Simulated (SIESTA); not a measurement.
## PdTe2: 7 runs along one coordinate

System: PdTe2 (P-3m1, 3 atoms in the cell).
Method: Kohn-Sham DFT of a periodic cell, PBEsol, PseudoDojo 0.4 standard, converted to PSML, no spin polarisation (SIESTA 5.4.2).

The 7 runs differ only in the geometry, by an even scaling of the cell at fixed fractional positions. The structure derives from an entry of the Crystallography Open Database.

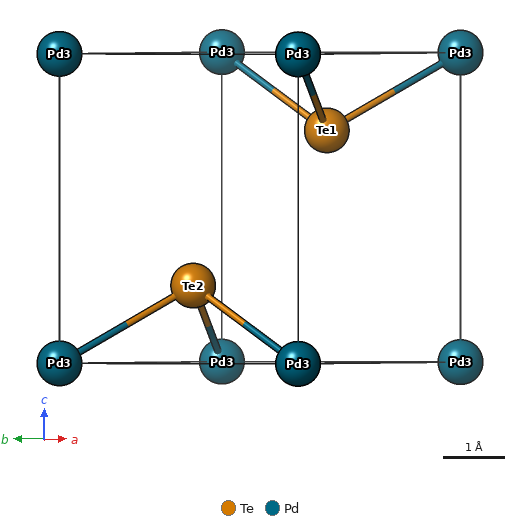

Figure 1. The structure of run 4 (ball-and-stick view of the cell of the calculation, seen at an oblique angle; atoms are numbered from 1 in the order of the input). An atom can appear more than once, as a periodic image.

## Input of run 4
```
SystemName                      Merenskyite
SystemLabel                     Te2Pd
NumberOfSpecies                 2
NumberOfAtoms                   3
%block ChemicalSpeciesLabel
  1  52 Te
  2  46 Pd
%endblock ChemicalSpeciesLabel

LatticeConstant                 1.0 Ang
%block LatticeVectors
     4.0365000000     0.0000000000     0.0000000000
    -2.0182500000     3.4957115424     0.0000000000
     0.0000000000     0.0000000000     5.1262000000
%endblock LatticeVectors
AtomicCoordinatesFormat         Fractional
%block AtomicCoordinatesAndAtomicSpecies
     0.6666666667     0.3333333333     0.7500000000  1  Te
     0.3333333333     0.6666666667     0.2500000000  1  Te
     0.0000000000     0.0000000000     0.0000000000  2  Pd
%endblock AtomicCoordinatesAndAtomicSpecies

%block kgrid.MonkhorstPack
    8   0   0  0.0
    0   8   0  0.0
    0   0   5  0.0
%endblock kgrid.MonkhorstPack
XC.Functional                   GGA
XC.Authors                      PBEsol
PAO.BasisSize                   DZP
PAO.EnergyShift                 0.003 Ry
Mesh.Cutoff                     800 Ry
OccupationFunction              FD
ElectronicTemperature           0.05 eV
MaxSCFIterations                120
SCF.MustConverge                false
SCF.Mixer.Method                Pulay
SCF.Mixer.Weight                0.25
SCF.Mixer.History               8
SCF.DM.Tolerance                5.0e-05
SCF.H.Tolerance                 1.0e-03 eV
WriteForces                     true
Charge.Mulliken                 end
%block PAO.Basis
  Te 4
  n=5 0 2
    5.613 0.000
  n=5 1 2
    7.253 0.000
  n=4 2 2
    3.260 0.000
  n=5 2 1
    7.253
  Pd 5
  n=4 0 2
    2.827 0.000
  n=5 0 2
    8.651 0.000
  n=4 1 2
    3.241 0.000
  n=5 1 1
    8.651
  n=4 2 2
    5.842 0.000
%endblock PAO.Basis
```

Command:
```bash
siesta Te2Pd.fdf > Te2Pd.out 2>&1
```

Run 5 differs from it as follows:
```diff
-     4.0365000000     0.0000000000     0.0000000000
-    -2.0182500000     3.4957115424     0.0000000000
-     0.0000000000     0.0000000000     5.1262000000
+     4.0632325671     0.0000000000     0.0000000000
+    -2.0316162836     3.5188626247     0.0000000000
+     0.0000000000     0.0000000000     5.1601493337
```

## Results, with one run withheld

| run | volume per atom (Å³) | free energy per atom, from the lowest run given (meV) | pressure (GPa) |
| --- | --- | --- | --- |
| 1 | 22.664 | 99.17 | 13.27 |
| 2 | 23.147 | 64.03 | 10.14 |
| 3 | 23.629 | 37.56 | 7.51 |
| 4 | 24.111 | 18.48 | 5.21 |
| 5 | 24.593 | ? | ? |
| 6 | 25.075 | 0.52 | 0.98 |
| 7 | 25.558 | 0.00 | −0.58 |

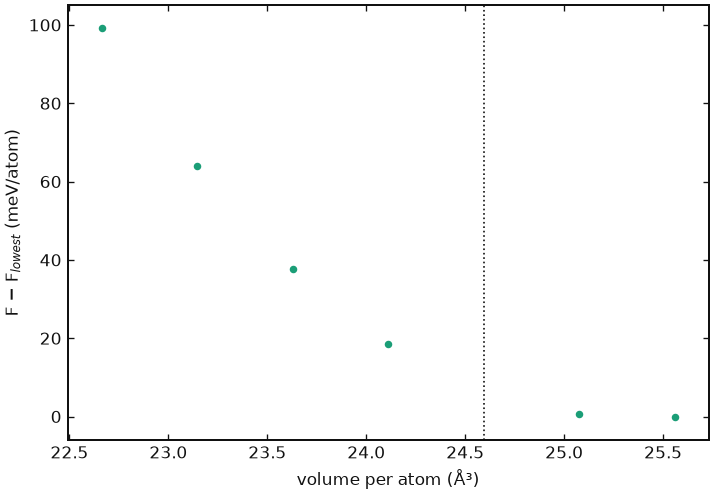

Figure 2. Free energy per atom of the runs given; the dotted line marks run 5.

Estimate the energy of run 5 from the others.

A cubic polynomial in V^(−2/3) (the Birch–Murnaghan form), fitted to the 6 runs given, misses them by at most 0.07 meV per atom. With x = V^(−2/3) − 0.12020 Å⁻², it reads F = 22.416 + 10590 x + 1.2414e+06 x² + 3.2413e+06 x³ (meV per atom). At run 5 it gives 6.45 meV per atom, and the run itself gives 6.16. The slope of the fit gives a pressure −dF/dV of 2.97 GPa there, and the run prints 2.97 GPa. The fit has its minimum at 25.357 Å³ per atom, where V d²F/dV² gives 90.4 GPa. Cell shape and fractional positions are held, so this is the stiffness under even scaling; the relaxed bulk modulus wasn't computed and can be far lower in a crystal of layers, chains or molecules like this one.

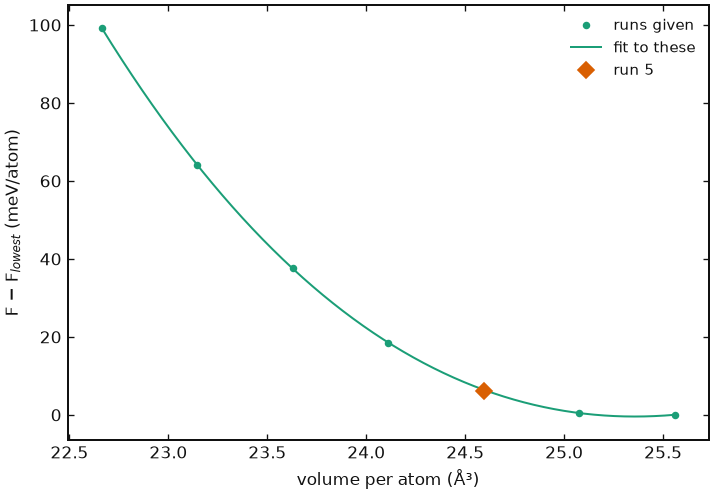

Figure 3. The fit and the withheld run.

## Some lines of the output (run 5)
```
[...]
outcell: Cell volume (Ang**3)        :     73.7796
stepf: Fermi-Dirac step function
siesta: Etot    =     -9363.861952
siesta: FreeEng =     -9363.878187
        iscf     Eharris(eV)        E_KS(eV)     FreeEng(eV)     dDmax    Ef(eV) dHmax(eV)
siesta: E_KS(eV) =            -9366.3469
siesta: E_KS - E_eggbox =     -9366.3469
siesta: Etot    =     -9366.346878
siesta: FreeEng =     -9366.361930
siesta:         Fermi =      -4.518433
siesta: Cell volume =         73.779594 Ang**3
    Orbital volume contribution        =           3.193732 eV
```

Notes: Points of doubt noted for this run: mulliken charges of long orbitals. With a small basis of atomic orbitals these values can differ much from converged plane-wave results.

Cost: 7 timed runs behind this (PBEsol single point; inputs of 3 atoms) took 71 s to 1.7 min of wall time each (median 80 s), on one thread of Intel Xeon Platinum 8375C (Ice Lake). Launch command of the longest: `siesta < Te2Pd.fdf > Te2Pd.out 2>&1`. The hosts were shared with other jobs.
